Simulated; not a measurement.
## What a change does: single-point calculation on SiC

System: SiC (4 atoms in the cell).
Method of the first run: DFT PBE, scalar-relativistic, plane waves, PAW, no spin polarisation.

The structure derives from an entry of the Crystallography Open Database. Text and figures count atoms from 1; the logs count them from 0 in places.

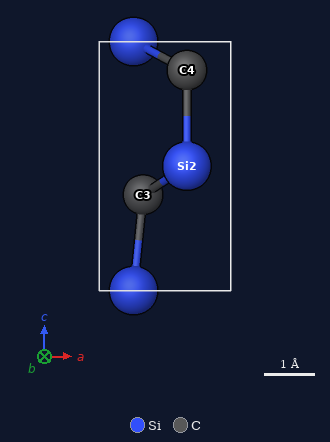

The structure (ball-and-stick view of the cell of the calculation, along the b axis; atoms are numbered from 1 in the order of the input).

### Input, the first run
```yaml
crystal:
  lattice:
    - [3.0759982064, 0.0, 0.0]
    - [-1.5379991032, 2.6638925888, 0.0]
    - [0.0, 0.0, 5.048]
  atoms:
    - { symbol: Si, position: [0.2608134554, 0.6135784315, 0.0] }
    - { symbol: Si, position: [0.6666666667, 0.3333333333, 0.5] }
    - { symbol: C, position: [0.3333333333, 0.6666666667, 0.385] }
    - { symbol: C, position: [0.6666666667, 0.3333333333, 0.885] }
basis:
  ecutwfc: 420
kpoints:
  mp_grid: { grid: [6, 6, 4] }
hamiltonian:
  xc: pbe
scf:
  occupations: { method: gaussian, width: 0.05 }
output:
  forces: true
  stress: true
  eigenvalues: true
```

Command:
```bash
dft run input.yaml --threads 1 --pin off --max-ram 2560MiB --backend cpu --events-out ev --progress --plain --runs-dir out
```

Hardware: 1 thread of Arm Neoverse V2, 112 GiB of memory available, shared host.

### Output, shortened to warnings, some set-up lines, iterations and results (the first run)
```
Basis set: ecut = 420 eV, 785 PW (Γ), exchange–correlation on 48×48×72 points (8 copies of the dense FFT grid, shifted against one another)
Symmetry: 1 space group operations
k-points: 76 of 144 (time reversal used)
Initial density: superposition of atomic densities (neutral atoms: chi_scale 0, normalization atom), corrected by the library's trained network
[...]
SCF iter   1: F=—  HF=-1773.754322 eV  |F-HF|=—  |Δ(HF+E_count)|=         —  Δρ=2.42e-3  dr2=2.43e-3  ethr=1.77e-3  ⟨swp⟩=5.2  Hψ=6014  notcnv=0
SCF iter   2: F=—  HF=-1773.754514 eV  |F-HF|=—  |Δ(HF+E_count)|=   1.93e-4  Δρ=1.09e-3  dr2=3.69e-4  ethr=1.52e-5  ⟨swp⟩=2.2  Hψ=2129  notcnv=0
SCF iter   3: F=—  HF=-1773.754541 eV  |F-HF|=—  |Δ(HF+E_count)|=   2.64e-5  Δρ=5.02e-4  dr2=5.42e-5  ethr=2.31e-6  ⟨swp⟩=2.3  Hψ=1390  notcnv=0
SCF iter   4: F=—  HF=-1773.754582 eV  |F-HF|=—  |Δ(HF+E_count)|=   4.15e-5  Δρ=2.23e-4  dr2=1.97e-5  ethr=3.39e-7  ⟨swp⟩=2.3  Hψ=1442  notcnv=0
SCF iter   5: F=—  HF=-1773.754586 eV  |F-HF|=—  |Δ(HF+E_count)|=   3.50e-6  Δρ=5.18e-5  dr2=6.14e-7  ethr=1.23e-7  ⟨swp⟩=2.6  Hψ=1421  notcnv=0
SCF iter   6: F=-1773.754586 eV  HF=-1773.754586 eV  |F-HF|=3.20e-8  |Δ(HF+E_count)|=   7.46e-7  Δρ=1.07e-5  dr2=7.05e-8  ethr=6.25e-10  ⟨swp⟩=6.0  Hψ=4882  notcnv=0
SCF 1 converged in 6 iterations: F = -1773.754586 eV  dr2 = 7.05e-8
SCF converged after 6 iterations
Free energy (F): -1773.754586 eV
Harris-Foulkes:  -1773.754586 eV  (|F-HF|=3.20e-8)
Internal energy: -1773.754586 eV  (E = F + TS)
E sigma→0 (E₀):  -1773.754586 eV
Fermi energy:    11.023843 eV
--- Per-component energies (eV) ---
  E_band       = 57.286444
  E_kinetic    = 272.539180
  E_local      = -213.406315  (includes V_loc(G=0)·N_el)
  E_nonlocal   = 104.193148
  E_hartree    = 65.790288
  E_xc         = -211.298861
  E_vxc        = -219.095973  (∫ρ·V_xc dr)
  E_paw        = -1224.264330  (= ΣΔE_a)
  E_vpaw       = -18.523349  (= ΣTr[D̂ρ^β])
  E_aug_tail   = 0.000028  (compensation charges beyond the density's cutoff)
  E_ewald      = -567.307725
  E_smearing   = -0.000000  (= −TS)
  E_closure    = -0.000000  (closes the sum)
  Σ components = -1773.754586   (vs F -1773.754586, Δ=0.00e0)
--- Forces (eV/Å), atoms counted from 1 ---
  atom   1  Si     4.44171188     3.19375462     1.56148563
  atom   2  Si    -0.08996334    -0.07779780     0.78948451
  atom   3  C     -0.30537877    -0.30964862    -0.79666876
  atom   4  C     -4.04634510    -2.80629634    -1.55427024
  max |Σ_I F_I| component: 3.11e-5 eV/Å
--- Stress (GPa, compression-positive) ---
       15.392462       7.109220       5.869527
        7.109221       3.988009       3.393898
        5.869524       3.393895       1.522052
  P = ⅓ Tr σ = 6.9675 GPa (69.675 kbar)
```

The second run used a changed input.

### The two runs side by side

| quantity | the first run | the second run |
| --- | --- | --- |
| outcome | converged | converged |
| free energy per atom (eV) | −443.4386 | −443.3114 |
| gap on the mesh (eV) | 2.08 | 1.63 |
| pressure (GPa) | 6.97 | 9.46 |
| largest force (eV/Å) | 5.689 | 6.510 |
| SCF iterations | 6 | 6 |
| irreducible k-points | 76 | 76 |
| plane waves at Γ | 785 | 785 |
| wall time (shared host) | 3.9 s | 4.1 s |

Which change of the input explains these differences?

The change (lines with − go, lines with + come):
```diff
-    - { symbol: Si, position: [0.2608134554, 0.6135784315, 0.0] }
+    - { symbol: Si, position: [0.4058532112, 0.7197549018, -0.0396196513] }
```

With the same functional and potentials, the second run lies 127.3 meV per atom higher. The gap on the mesh goes from 2.08 to 1.63 eV. The pressure goes from 6.97 to 9.46 GPa. The largest force goes from 5.689 to 6.510 eV/Å. The number of SCF iterations is the same.

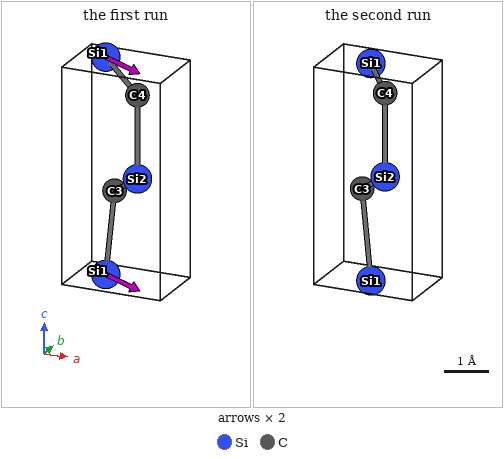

The two input geometries at one scale (ball-and-stick view of the cell of the calculation, seen slightly off an axis). The pink arrows on the first give the shifts of the atoms relative to the cell, magnified 2 times. The largest move is that of Si1, 0.45 Å. C stays in place. The cell stays as it was. Among the contacts that change: Si1–C4 2.008 → 1.684 Å, Si1–C3 1.954 → 2.153 Å.

### Output, shortened to warnings, some set-up lines, iterations and results (the second run)
```
Basis set: ecut = 420 eV, 785 PW (Γ), exchange–correlation on 48×48×72 points (8 copies of the dense FFT grid, shifted against one another)
Symmetry: 1 space group operations
k-points: 76 of 144 (time reversal used)
Initial density: superposition of atomic densities (neutral atoms: chi_scale 0, normalization atom), corrected by the library's trained network
[...]
SCF iter   1: F=—  HF=-1773.245078 eV  |F-HF|=—  |Δ(HF+E_count)|=         —  Δρ=2.64e-3  dr2=2.17e-3  ethr=1.77e-3  ⟨swp⟩=5.3  Hψ=6117  notcnv=0
SCF iter   2: F=—  HF=-1773.245442 eV  |F-HF|=—  |Δ(HF+E_count)|=   3.64e-4  Δρ=1.17e-3  dr2=3.37e-4  ethr=1.36e-5  ⟨swp⟩=2.3  Hψ=2072  notcnv=0
SCF iter   3: F=—  HF=-1773.245539 eV  |F-HF|=—  |Δ(HF+E_count)|=   9.65e-5  Δρ=5.18e-4  dr2=7.35e-5  ethr=2.10e-6  ⟨swp⟩=2.5  Hψ=1412  notcnv=0
SCF iter   4: F=—  HF=-1773.245575 eV  |F-HF|=—  |Δ(HF+E_count)|=   3.60e-5  Δρ=1.38e-4  dr2=1.17e-5  ethr=4.59e-7  ⟨swp⟩=2.4  Hψ=1404  notcnv=0
SCF iter   5: F=—  HF=-1773.245573 eV  |F-HF|=—  |Δ(HF+E_count)|=   1.83e-6  Δρ=4.85e-5  dr2=4.61e-7  ethr=7.33e-8  ⟨swp⟩=2.2  Hψ=1334  notcnv=0
SCF iter   6: F=-1773.245573 eV  HF=-1773.245573 eV  |F-HF|=4.12e-9  |Δ(HF+E_count)|=   5.96e-7  Δρ=9.72e-6  dr2=3.82e-8  ethr=6.25e-10  ⟨swp⟩=6.0  Hψ=4833  notcnv=0
SCF 1 converged in 6 iterations: F = -1773.245573 eV  dr2 = 3.82e-8
SCF converged after 6 iterations
Free energy (F): -1773.245573 eV
Harris-Foulkes:  -1773.245573 eV  (|F-HF|=4.12e-9)
Internal energy: -1773.245573 eV  (E = F + TS)
E sigma→0 (E₀):  -1773.245573 eV
Fermi energy:    11.102376 eV
--- Per-component energies (eV) ---
  E_band       = 56.581893
  E_kinetic    = 273.254309
  E_local      = -217.536121  (includes V_loc(G=0)·N_el)
  E_nonlocal   = 104.472489
  E_hartree    = 67.128812
  E_xc         = -211.467280
  E_vxc        = -219.303514  (∫ρ·V_xc dr)
  E_paw        = -1224.300601  (= ΣΔE_a)
  E_vpaw       = -18.561783  (= ΣTr[D̂ρ^β])
  E_aug_tail   = 0.000028  (compensation charges beyond the density's cutoff)
  E_ewald      = -564.797209
  E_smearing   = -0.000000  (= −TS)
  E_closure    = -0.000000  (closes the sum)
  Σ components = -1773.245573   (vs F -1773.245573, Δ=0.00e0)
--- Forces (eV/Å), atoms counted from 1 ---
  atom   1  Si    -2.43132324    -4.11356783     4.42087240
  atom   2  Si     0.06637000     0.07039411    -0.96459053
  atom   3  C      0.26374228     0.25092913    -1.00731863
  atom   4  C      2.10116728     3.79216621    -2.44892968
  max |Σ_I F_I| component: 7.84e-5 eV/Å
--- Stress (GPa, compression-positive) ---
        5.759808      -7.082478      -0.758774
       -7.082483      23.766136      -3.024901
       -0.758770      -3.024900      -1.133396
  P = ⅓ Tr σ = 9.4642 GPa (94.642 kbar)
```
